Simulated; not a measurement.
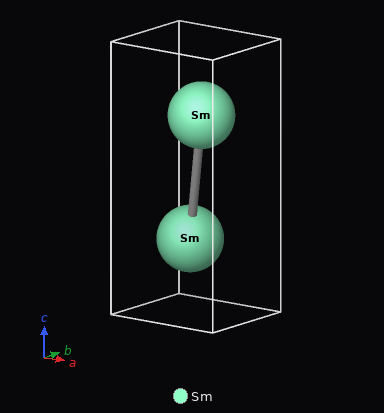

We look at a ball-and-stick model of the crystal slightly off an axis. The parallelepiped is the conventional unit cell.

Cell parameters: a = 3.70 Å, b = 3.70 Å, c = 5.97 Å, α = 90.00°, β = 90.00°, γ = 120.00°.

The composition is Sm.

> What is the Hermann-Mauguin symbol of the space group?

P6_3/mmc (No. 194), with Sm on 2c.

> Identify the structure type.

Hexagonal close-packed (Mg type).

> How do the bonded atoms link up through the crystal?

The bonds build a three-dimensional framework.

It goes back to a structure as deposited in the Crystallography Open Database. The cell was then strained or its atoms displaced on purpose. The program was used for an electronic-structure calculation on it.

Time and hardware: the run behind this (2 atoms in its input) took 2.9 min on one thread (processor not recorded). The program was a development build.
